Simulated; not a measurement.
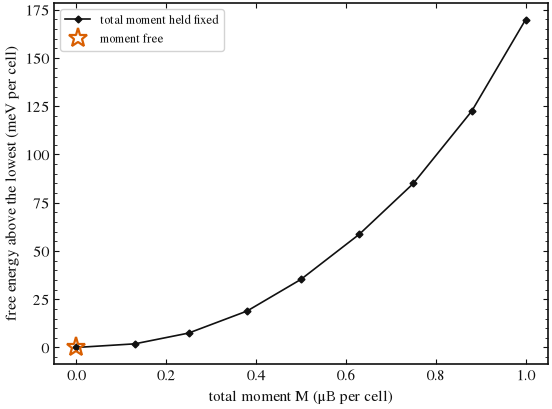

Fixed-spin-moment scan.
The run: YbTl3 (Pm-3m, 4 atoms in the cell), by DFT, PBEsol, PAW, plane waves, scalar-relativistic; cutoff 420 eV, 6×6×6 k-mesh, Fermi–Dirac smearing of 0.05 eV, collinear spins.

Q: What does the curve say about the magnetic state?

A: Among the held moments the energy is lowest at M = 0 μB. The best free run ends at M = 0.0 μB, at or below every held value. Antiparallel orders weren't tried, and these are the states found from these starts; lower ones may exist.

Run times: 11 timed runs behind this (inputs of 4 atoms) took 2.7 to 6.6 s of wall time each (median 4.8 s), on 2 threads (processor not recorded). The program was a development build.
